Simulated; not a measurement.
A series of calculations on NaFeO$_{2}$

Part 1: Relaxation

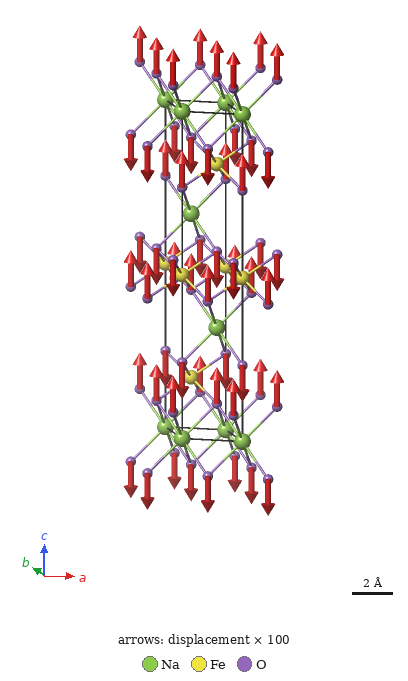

This is a relaxation of a crystal of NaFeO$_{2}$ (set up in R-3m). The starting structure is drawn; red arrows show the displacements (the part carried along by the change of the cell is left out), magnified 100 times.

Style: ball-and-stick. Shown: the conventional cell (3 times the calculation's cell), slightly off an axis. Lengths and directions refer to the drawn axes.

Case: volume × 1.10, shape and atoms relaxed.

The calculation used an electronic-structure code, DFT PBE+U, scalar-relativistic, plane waves, PAW. Settings: plane-wave cutoff 420 eV; k-point mesh 12 × 12 × 12; occupations gaussian; smearing width 0.02 eV; U Fe 5.3 eV; collinear spin; cell relaxed at fixed volume; force threshold 0.01 eV/Å; at most 30 steps.

What did the optimiser do to the structure, and how much energy did it gain?

Answer. The largest moves relative to the cell, 0.019 Å, are those of O atoms. Na and Fe stay in place. The drawn cell changes at constant volume: a = b 3.163 → 3.155 Å (−0.3 %), c 16.922 → 17.007 Å (+0.5 %). Among the contacts that change: Na–O 2.500 → 2.516 Å, Fe–O 2.138 → 2.127 Å, Na–Na 3.163 → 3.155 Å. The space group stays R-3m (No. 166). After 2 accepted moves (3 points after the start) the energy has fallen by 4.8 meV per cell of the calculation. Largest force component: 0.23 eV/Å at the start, 0.002 eV/Å at the end. The pressure goes from −9.21 to −8.37 GPa. At 1 point the geometry stayed and the basis and grid were re-selected for the new cell (energy shift of less than 0.05 meV per cell of the calculation at most each time).

Part 2: Relaxation

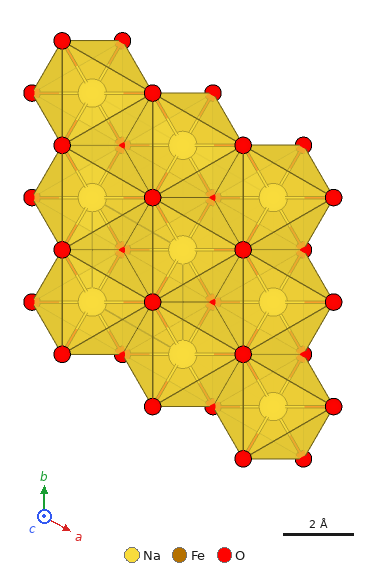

This is the input geometry for a relaxation of crystalline NaFeO$_{2}$ (set up in R-3m). The picture is a polyhedral view of the conventional cell (3 times the calculation's cell), repeated 2 × 2 × 1 with one cell outlined, seen along the c axis. Lengths and directions refer to the drawn axes.

Theory: DFT PBE+U, scalar-relativistic, plane waves, PAW.

Input file:
```yaml
crystal:
  lattice:
    - [1.5090029946, 0.8712232851, 5.337054717]
    - [-1.5090029946, 0.8712232851, 5.337054717]
    - [0.0, -1.7424465702, 5.337054717]
  atoms:
    - { symbol: Na, position: [0.0, 0.0, 0.0] }
    - { symbol: Fe, position: [0.5, 0.5, 0.5], spin: 4.38 }
    - { symbol: O, position: [0.76513884, 0.76513884, 0.76513884], spin: 0.33 }
    - { symbol: O, position: [0.23486116, 0.23486116, 0.23486116], spin: 0.33 }
basis:
  ecutwfc: 420
kpoints:
  mp_grid: { grid: [12, 12, 12] }
hamiltonian:
  xc: pbe
  hubbard: { sites: [{ species: Fe, l: d, u_eff: 5.3 }] }
scf:
  occupations: { method: gaussian, width: 0.02 }
output:
  forces: true
  stress: true
  eigenvalues: true
  populations: true
  write_density: true
  write_potential: true
  elf: true
  volumetric_format: npy
magnetization:
  spin_polarized: true
relax:
  adjacent_minimum: "off"
  f_tol: 0.005
  max_steps: 80
  cell: { stress_tol: 0.05 }
```

Run as
```bash
dft run input.yaml --threads 1 --pin off --max-ram 2560MiB --backend cpu --events-out ev --progress --plain --runs-dir out
```

Predict the outcome.

After 5 accepted moves (7 points after the start) the energy has fallen by 12.6 meV per atom. The largest force component goes from 0.2 to 0.00012 eV/Å. Pressure: 7.54 GPa at the start and 0.03 GPa at the end. The SCF was repeated twice at an unchanged geometry on a basis and grid sized afresh for the cell, which shifted the energy by 2.5 meV per atom at most. The largest moves relative to the cell, 0.012 Å, are those of O3 and O4. O4 goes along −c. Na and Fe stay in place. The drawn cell changes as follows: a = b 3.018 → 3.074 Å (+1.9 %), c 16.011 → 16.286 Å (+1.7 %); the volume changes by +5.5 %. Some distances before and after: Na1–Na1 3.018 → 3.074 Å, Na1–O3 2.350 → 2.400 Å, Fe2–O3 2.056 → 2.087 Å. The space group stays R-3m (No. 166). Cost: 3.8 min on 1 thread of Intel(R) Xeon(R) Platinum 8259CL CPU @ 2.50GHz (Skylake/Cascade Lake) (shared host), peak memory 0.8 GiB.

After the run, drawn alike:

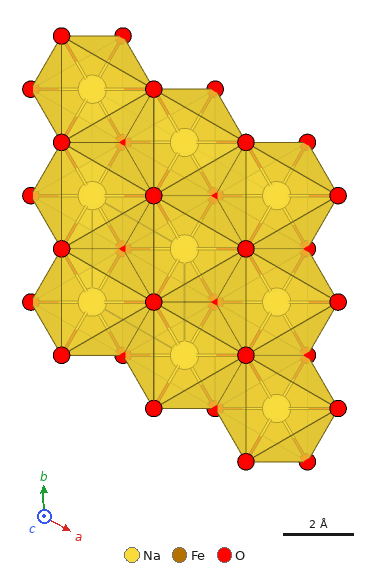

Part 3: A change

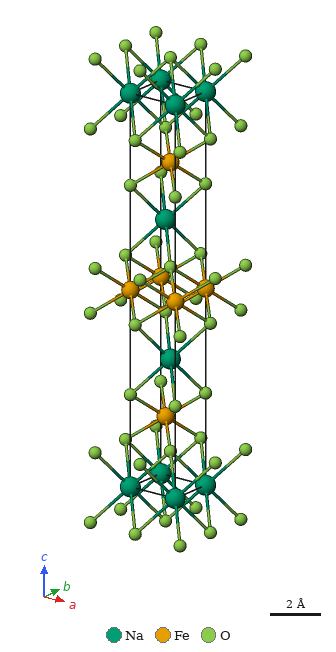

Reference structure: a crystal of NaFeO₂ (set up in R-3m). Style: ball-and-stick. Shown: the conventional cell (3 times the calculation's cell), slightly off an axis. Lengths and directions refer to the drawn axes.

These are results of DFT PBE+U, scalar-relativistic, plane waves, PAW, not measurements. (plane-wave cutoff 420 eV; k-point mesh 12 × 12 × 12; occupations gaussian; smearing width 0.02 eV; U Fe 5.3 eV; collinear spin)

The variant: The volume is changed by −9.0 %. The cell's shape and the atoms are relaxed at that volume.

The input:
```yaml
crystal:
  lattice:
    - [1.4946061234, 0.8629112477, 5.2249631585]
    - [-1.4946061234, 0.8629112477, 5.2249631585]
    - [0.0, -1.7258224954, 5.2249631585]
  atoms:
    - { symbol: Na, position: [0.0, 0.0, 0.0] }
    - { symbol: Fe, position: [0.5, 0.5, 0.5], spin: 4.4 }
    - { symbol: O, position: [0.764111828, 0.764111828, 0.764111828], spin: 0.33 }
    - { symbol: O, position: [0.235888172, 0.235888172, 0.235888172], spin: 0.33 }
basis:
  ecutwfc: 420
kpoints:
  mp_grid: { grid: [12, 12, 12] }
hamiltonian:
  xc: pbe
  hubbard: { sites: [{ species: Fe, l: d, u_eff: 5.3 }] }
scf:
  occupations: { method: gaussian, width: 0.02 }
output:
  forces: true
  stress: true
  eigenvalues: true
  populations: true
magnetization:
  spin_polarized: true
relax:
  adjacent_minimum: "off"
  f_tol: 0.01
  max_steps: 30
  cell: { stress_tol: 0.1, fix: [volume] }
```

Command:
```bash
dft run input.yaml --threads 1 --pin off --max-ram 2560MiB --backend cpu --events-out ev --progress --plain --runs-dir out
```

Q: What does the calculation give for the changed structure?

A: The drawn cell changes as follows: a = b 3.074 → 2.994 Å (−2.6 %), c 16.286 → 15.623 Å (−4.1 %); the volume changes by −9.0 %. The largest moves relative to the cell, 0.042 Å, are those of O3 and O4. O4 goes along +c. Fe and Na stay in place. Some distances before and after: Na–O 2.400 → 2.294 Å, Fe–O 2.087 → 2.047 Å. The space group stays R-3m (No. 166). Energy change: +36.5 meV per atom. The pressure goes from 0.0 to 12.7 GPa. The absolute magnetisation stays at 5.00 μB per cell.

The changed structure in the same view:

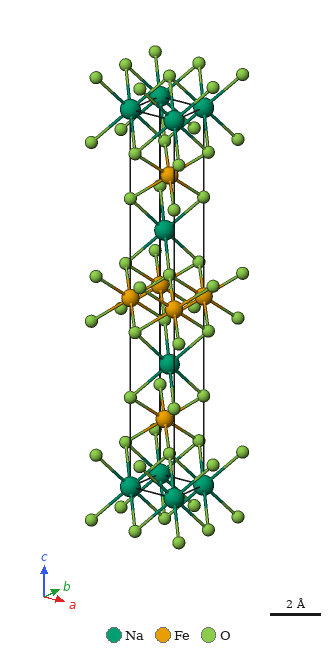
